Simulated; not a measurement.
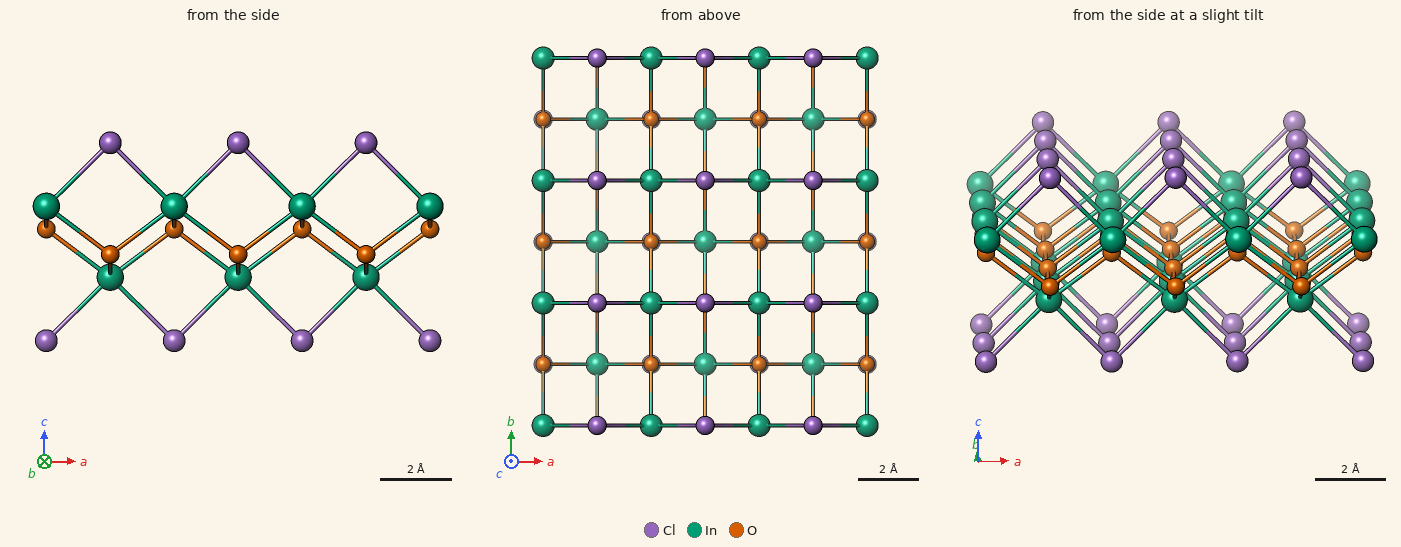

A ball-and-stick picture of a periodic slab, seen from the side, from above and from the side at a slight tilt. The surface normal points up in side views; the vacuum is left out. 3×3 cells are drawn in the plane, with atoms at the edges repeated.

The cell holds 2 In, 2 Cl, 2 O.

> Are the two faces alike, and what ends them?

The top face ends in Cl, the bottom face in Cl. The two faces are alike.

> Estimate the thickness.

About 6 Å from the lowest to the highest atom.

> What is the stacking of atomic planes, top to bottom?

Six planes: Cl / In / O / O / In / Cl.

> What bonds hold it together?

Around each Cl lie two In in a bent arrangement at about 2.6 Å. Each In atom has four O and two Cl (about 2.2 to 2.3 Å to O, 2.6 Å to Cl) around it. O bonds to four In at about 2.2 to 2.3 Å. The bonds build InClO layers parallel to the surface.

Origin of the cell: a structure listed in the Materials Project, from which a slab or single sheet was cut. The cell was then strained or its atoms displaced on purpose. The atoms were relaxed in a fixed cell with DFT PBE+D3(BJ), scalar-relativistic, plane waves, PAW.

Cost: the PBE+D3(BJ) relaxation behind this (6 atoms in its input) took 2.3 min of wall time on 2 threads (processor not recorded). The command was `dft run input.yaml --threads 2 --pin off --max-ram 6144MiB --backend cpu --events-out ev --progress --plain --runs-dir out`. The program was a development build.
